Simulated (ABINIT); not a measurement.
## NiO: phonon calculation (part 1 of 3)

System: NiO (2 atoms in the cell).
Method: Kohn-Sham DFT of a periodic cell, PBEsol, PseudoDojo NC SR PBEsol v0.4.1 standard, spin-polarised (ABINIT 10.8.3).

The structure derives from an entry of the Crystallography Open Database.

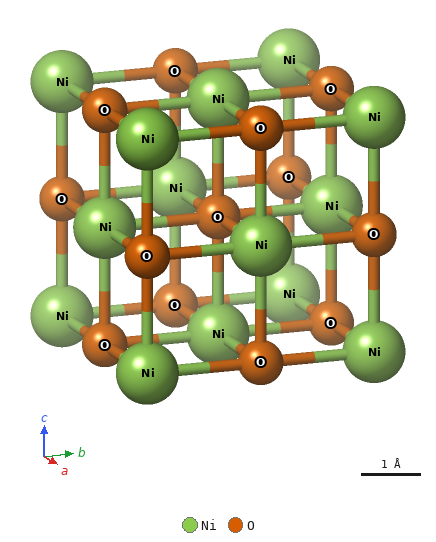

Fig. 1: The structure (ball-and-stick view of the cell 4 times as large as that of the calculation, set on its symmetry axes, seen slightly off an axis). An atom can appear more than once, as a periodic image. Near neighbours in the periodic cell (some may lie outside the picture): Ni has 6 O at 2.09 Å; O has 6 Ni at 2.09 Å.

### Key numbers

| quantity | value |
| --- | --- |
| outcome | converged |
| space group (tolerance 0.01 Å) | Fm-3m (225) |
| electrons treated | 24 |
| free energy | −5009.3469 eV |
| Fermi energy | 8.763 eV |
| net moment of the cell | 0.64 μB |
| pressure | −12.57 GPa |
| largest force (length of the vector) | under 0.001 eV/Å |
| hardware | 4 threads of Arm Neoverse V2, 128 GiB of memory available, shared host |

### Remarks

Points of doubt noted for this run: k mesh coarse for metal response. The cell is under a tension of 12.6 GPa at this level, so it is not at its volume of zero pressure.

### Input
```
# Datasets
ndtset 2

# Pseudopotentials
pp_dirpath "./"
pseudos "Ni.upf, O.upf"

# Structure
acell 3*1.0
rprim
     0.0000000000     3.9417828252     3.9417828252
     3.9417828252     0.0000000000     3.9417828252
     3.9417828252     3.9417828252     0.0000000000
ntypat 2
znucl 28 8
natom 2
typat 1 2
xred
            0.0            0.0            0.0
            1/2            1/2            1/2

# Plane-wave basis
ecut 1224.512381 eV

# k points
ngkpt 6 6 6
nshiftk 4
shiftk
     0.5000000000     0.5000000000     0.5000000000
     0.5000000000     0.0000000000     0.0000000000
     0.0000000000     0.5000000000     0.0000000000
     0.0000000000     0.0000000000     0.5000000000

# Exchange and correlation
ixc -116133

# Bands and occupations
nband 21
occopt 3
tsmear 0.05 eV

# Spin
nsppol 2
spinat
     0.0000000000     0.0000000000     1.0000000000
     0.0000000000     0.0000000000     0.0000000000

# SCF cycle
nstep 80

# Output
prteig 0
prtebands 0
prtwf 0
prtden 0
prtpot 0

# Dataset 1: ground state
kptopt1 1
tolvrs1 1.0e-15
prtwf1 1
tolwfr1 1.0e-14
nbdbuf1 4
nline1 6

# Dataset 2: response at q = 0 to atomic displacements
rfphon2 1
rfatpol2 1 2
rfdir2 1 1 1
getwfk2 1
kptopt2 2
nqpt2 1
qpt2 0.0 0.0 0.0
tolvrs2 1.0e-8
```

### File mrgddb.in
```
merged_DDB
NiO
2
runo_DS1_DDB
runo_DS2_DDB
```

### File anaddb.abi
```
ddb_filepath "merged_DDB"
output_file "anaddb.abo"
outdata_prefix "ana"
asr 2
chneut 0
dipdip 0
dieflag 0
enunit 0
eivec 1
nph1l 1
qph1l 0.0 0.0 0.0 1.0
```

Launched with:
```bash
mpirun --bind-to none -np 4 abinit run.abi > log 2>&1
mrgddb < mrgddb.in > mrgddb.log 2>&1
anaddb anaddb.abi > anaddb.log 2>&1
```

### What the program printed
```
.Version 10.8.3 of ABINIT
 DATASET    1 : space group Fm -3 m (#225); Bravais cF (face-center cubic)
================================================================================
 Values of the parameters that define the memory need for DATASET  1.
     intxc =       0    ionmov =       0      iscf =       7    lmnmax =       6
     lnmax =       6     mgfft =      36  mpssoang =       3    mqgrid =    3001
     natom =       2  nloc_mem =       1    nspden =       2   nspinor =       1
    nsppol =       2      nsym =      48    n1xccc =    2501    ntypat =       2
    occopt =       3   xclevel =       2
       mpw =        1789          nfft =       46656          nkpt =          28
================================================================================
================================================================================

 DATASET    2 : space group Fm -3 m (#225); Bravais cF (face-center cubic)
================================================================================
 Values of the parameters that define the memory need for DATASET  2 (RF).
     intxc =       0      iscf =       7    lmnmax =       6     lnmax =       6
     mgfft =      36  mpssoang =       3    mqgrid =    3001     natom =       2
  nloc_mem =       1    nspden =       2   nspinor =       1    nsppol =       2
      nsym =      48    n1xccc =    2501    ntypat =       2    occopt =       3
   xclevel =       2
      nfft =       46656          nkpt =         432
================================================================================
================================================================================

--------------------------------------------------------------------------------
------------- Echo of variables that govern the present computation ------------
--------------------------------------------------------------------------------
 -outvars: echo values of preprocessed input variables --------
            acell      1.0000000000E+00  1.0000000000E+00  1.0000000000E+00 Bohr
              amu      5.86900000E+01  1.59994000E+01
             ecut      4.50000000E+01 Hartree
           getwfk1          0
           getwfk2          1
              ixc     -116133
           jdtset        1    2
                       outvar_i_n : Printing only first  50 k-points.
           kptopt1          1
           kptopt2          2
         kptrlatt        6   -6    6     -6    6    6     -6   -6    6
          kptrlen      4.73013939E+01
            natom           2
            nband1         21
            nband2         21
           nbdbuf1          4
           nbdbuf2          2
           ndtset           2
            ngfft          36      36      36
             nkpt1         28
             nkpt2        432
            nline1          6
            nline2          4
             nqpt1          0
             nqpt2          1
           nspden           2
           nsppol           2
            nstep          80
             nsym          48
           ntypat           2
                       prtocc : prtvol=0, do not print more k-points.
                       1.000000  1.000000  1.000000  1.000000  1.000000  1.000000
                       1.000000  1.000000  1.000000  1.000000  1.000000  1.000000
                       0.000000  0.000000  0.000000  0.000000  0.000000  0.000000
                       0.000000  0.000000  0.000000
                       1.000000  1.000000  1.000000  1.000000  1.000000  1.000000
                       1.000000  1.000000  1.000000  1.000000  1.000000  1.000000
                       0.000000  0.000000  0.000000  0.000000  0.000000  0.000000
                       0.000000  0.000000  0.000000
                       1.000000  1.000000  1.000000  1.000000  1.000000  1.000000
                       1.000000  1.000000  1.000000  1.000000  1.000000  1.000000
                       0.000000  0.000000  0.000000  0.000000  0.000000  0.000000
                       0.000000  0.000000  0.000000
                       1.000000  1.000000  1.000000  1.000000  1.000000  1.000000
                       1.000000  1.000000  1.000000  1.000000  1.000000  1.000000
                       0.000000  0.000000  0.000000  0.000000  0.000000  0.000000
                       0.000000  0.000000  0.000000
                       1.000000  1.000000  1.000000  1.000000  1.000000  1.000000
                       1.000000  1.000000  1.000000  1.000000  1.000000  1.000000
                       0.000000  0.000000  0.000000  0.000000  0.000000  0.000000
                       0.000000  0.000000  0.000000
                       1.000000  1.000000  1.000000  1.000000  1.000000  1.000000
                       1.000000  1.000000  1.000000  1.000000  1.000000  1.000000
                       0.000000  0.000000  0.000000  0.000000  0.000000  0.000000
                       0.000000  0.000000  0.000000
                       1.000000  1.000000  1.000000  1.000000  1.000000  1.000000
                       1.000000  1.000000  1.000000  1.000000  1.000000  1.000000
                       0.000000  0.000000  0.000000  0.000000  0.000000  0.000000
                       0.000000  0.000000  0.000000
                       1.000000  1.000000  1.000000  1.000000  1.000000  1.000000
                       1.000000  1.000000  1.000000  1.000000  1.000000  1.000000
                       0.000000  0.000000  0.000000  0.000000  0.000000  0.000000
                       0.000000  0.000000  0.000000
                       1.000000  1.000000  1.000000  1.000000  1.000000  1.000000
                       1.000000  1.000000  1.000000  1.000000  1.000000  1.000000
                       0.000000  0.000000  0.000000  0.000000  0.000000  0.000000
                       0.000000  0.000000  0.000000
                       1.000000  1.000000  1.000000  1.000000  1.000000  1.000000
                       1.000000  1.000000  1.000000  1.000000  1.000000  1.000000
                       0.000000  0.000000  0.000000  0.000000  0.000000  0.000000
                       0.000000  0.000000  0.000000
                       1.000000  1.000000  1.000000  1.000000  1.000000  1.000000
                       1.000000  1.000000  1.000000  1.000000  1.000000  1.000000
                       0.000000  0.000000  0.000000  0.000000  0.000000  0.000000
                       0.000000  0.000000  0.000000
                       1.000000  1.000000  1.000000  1.000000  1.000000  1.000000
                       1.000000  1.000000  1.000000  1.000000  1.000000  1.000000
                       0.000000  0.000000  0.000000  0.000000  0.000000  0.000000
                       0.000000  0.000000  0.000000
                       1.000000  1.000000  1.000000  1.000000  1.000000  1.000000
                       1.000000  1.000000  1.000000  1.000000  1.000000  1.000000
                       0.000000  0.000000  0.000000  0.000000  0.000000  0.000000
                       0.000000  0.000000  0.000000
                       1.000000  1.000000  1.000000  1.000000  1.000000  1.000000
                       1.000000  1.000000  1.000000  1.000000  1.000000  1.000000
                       0.000000  0.000000  0.000000  0.000000  0.000000  0.000000
                       0.000000  0.000000  0.000000
                       1.000000  1.000000  1.000000  1.000000  1.000000  1.000000
                       1.000000  1.000000  1.000000  1.000000  1.000000  1.000000
                       0.000000  0.000000  0.000000  0.000000  0.000000  0.000000
                       0.000000  0.000000  0.000000
                       1.000000  1.000000  1.000000  1.000000  1.000000  1.000000
                       1.000000  1.000000  1.000000  1.000000  1.000000  1.000000
                       0.000000  0.000000  0.000000  0.000000  0.000000  0.000000
                       0.000000  0.000000  0.000000
                       1.000000  1.000000  1.000000  1.000000  1.000000  1.000000
                       1.000000  1.000000  1.000000  1.000000  1.000000  1.000000
                       0.000000  0.000000  0.000000  0.000000  0.000000  0.000000
                       0.000000  0.000000  0.000000
                       1.000000  1.000000  1.000000  1.000000  1.000000  1.000000
                       1.000000  1.000000  1.000000  1.000000  1.000000  1.000000
                       0.000000  0.000000  0.000000  0.000000  0.000000  0.000000
                       0.000000  0.000000  0.000000
                       1.000000  1.000000  1.000000  1.000000  1.000000  1.000000
                       1.000000  1.000000  1.000000  1.000000  1.000000  1.000000
                       0.000000  0.000000  0.000000  0.000000  0.000000  0.000000
                       0.000000  0.000000  0.000000
                       1.000000  1.000000  1.000000  1.000000  1.000000  1.000000
                       1.000000  1.000000  1.000000  1.000000  1.000000  1.000000
                       0.000000  0.000000  0.000000  0.000000  0.000000  0.000000
                       0.000000  0.000000  0.000000
                       1.000000  1.000000  1.000000  1.000000  1.000000  1.000000
                       1.000000  1.000000  1.000000  1.000000  1.000000  1.000000
                       0.000000  0.000000  0.000000  0.000000  0.000000  0.000000
                       0.000000  0.000000  0.000000
                       1.000000  1.000000  1.000000  1.000000  1.000000  1.000000
                       1.000000  1.000000  1.000000  1.000000  1.000000  1.000000
                       0.000000  0.000000  0.000000  0.000000  0.000000  0.000000
                       0.000000  0.000000  0.000000
                       1.000000  1.000000  1.000000  1.000000  1.000000  1.000000
                       1.000000  1.000000  1.000000  1.000000  1.000000  1.000000
                       0.000000  0.000000  0.000000  0.000000  0.000000  0.000000
                       0.000000  0.000000  0.000000
                       1.000000  1.000000  1.000000  1.000000  1.000000  1.000000
                       1.000000  1.000000  1.000000  1.000000  1.000000  1.000000
                       0.000000  0.000000  0.000000  0.000000  0.000000  0.000000
                       0.000000  0.000000  0.000000
                       1.000000  1.000000  1.000000  1.000000  1.000000  1.000000
                       1.000000  1.000000  1.000000  1.000000  1.000000  1.000000
                       0.000000  0.000000  0.000000  0.000000  0.000000  0.000000
                       0.000000  0.000000  0.000000
                       1.000000  1.000000  1.000000  1.000000  1.000000  1.000000
                       1.000000  1.000000  1.000000  1.000000  1.000000  1.000000
                       0.000000  0.000000  0.000000  0.000000  0.000000  0.000000
                       0.000000  0.000000  0.000000
                       1.000000  1.000000  1.000000  1.000000  1.000000  1.000000
                       1.000000  1.000000  1.000000  1.000000  1.000000  1.000000
                       0.000000  0.000000  0.000000  0.000000  0.000000  0.000000
                       0.000000  0.000000  0.000000
                       1.000000  1.000000  1.000000  1.000000  1.000000  1.000000
                       1.000000  1.000000  1.000000  1.000000  1.000000  1.000000
                       0.000000  0.000000  0.000000  0.000000  0.000000  0.000000
                       0.000000  0.000000  0.000000
                       1.000000  1.000000  1.000000  1.000000  1.000000  1.000000
                       1.000000  1.000000  1.000000  1.000000  1.000000  1.000000
                       0.000000  0.000000  0.000000  0.000000  0.000000  0.000000
                       0.000000  0.000000  0.000000
                       1.000000  1.000000  1.000000  1.000000  1.000000  1.000000
                       1.000000  1.000000  1.000000  1.000000  1.000000  1.000000
                       0.000000  0.000000  0.000000  0.000000  0.000000  0.000000
                       0.000000  0.000000  0.000000
                       1.000000  1.000000  1.000000  1.000000  1.000000  1.000000
                       1.000000  1.000000  1.000000  1.000000  1.000000  1.000000
                       0.000000  0.000000  0.000000  0.000000  0.000000  0.000000
                       0.000000  0.000000  0.000000
                       1.000000  1.000000  1.000000  1.000000  1.000000  1.000000
                       1.000000  1.000000  1.000000  1.000000  1.000000  1.000000
                       0.000000  0.000000  0.000000  0.000000  0.000000  0.000000
                       0.000000  0.000000  0.000000
                       1.000000  1.000000  1.000000  1.000000  1.000000  1.000000
                       1.000000  1.000000  1.000000  1.000000  1.000000  1.000000
                       0.000000  0.000000  0.000000  0.000000  0.000000  0.000000
                       0.000000  0.000000  0.000000
                       1.000000  1.000000  1.000000  1.000000  1.000000  1.000000
                       1.000000  1.000000  1.000000  1.000000  1.000000  1.000000
                       0.000000  0.000000  0.000000  0.000000  0.000000  0.000000
                       0.000000  0.000000  0.000000
                       1.000000  1.000000  1.000000  1.000000  1.000000  1.000000
                       1.000000  1.000000  1.000000  1.000000  1.000000  1.000000
                       0.000000  0.000000  0.000000  0.000000  0.000000  0.000000
                       0.000000  0.000000  0.000000
                       1.000000  1.000000  1.000000  1.000000  1.000000  1.000000
                       1.000000  1.000000  1.000000  1.000000  1.000000  1.000000
                       0.000000  0.000000  0.000000  0.000000  0.000000  0.000000
                       0.000000  0.000000  0.000000
                       1.000000  1.000000  1.000000  1.000000  1.000000  1.000000
                       1.000000  1.000000  1.000000  1.000000  1.000000  1.000000
                       0.000000  0.000000  0.000000  0.000000  0.000000  0.000000
```
